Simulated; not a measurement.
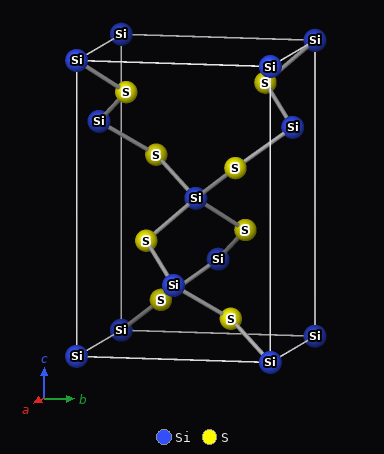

An orthographic ball-and-stick view of the structure, slightly off an axis. Thin lines show the conventional unit cell, with boundary atoms drawn in all their periodic places.

> Formula?

SiS$_{2}$. The cell holds 4 Si, 8 S, counting shared atoms by their share.

> Lattice type?

Body-centred tetragonal.

> Which of the 230 space groups is it?

I-42d (No. 122), with Si on 4a and S on 8d.

> Give the coordination environment of Si.

Four S in a distorted tetrahedral arrangement.

> Give the coordination environment of S.

Each S has two Si in a bent arrangement.

Its origin is a structure as deposited in the Crystallography Open Database. It was relaxed at fixed volume with the program, DFT r2SCAN, scalar-relativistic, plane waves, PAW.

Timing: a run of the r2SCAN fixed-volume relaxation behind this (6 atoms in its input) took 41 s on 2 threads of virtual AMD Turin (Zen 5), with a peak memory of 0.81 GiB. The host was shared, so the time is rough. The program was a development build.
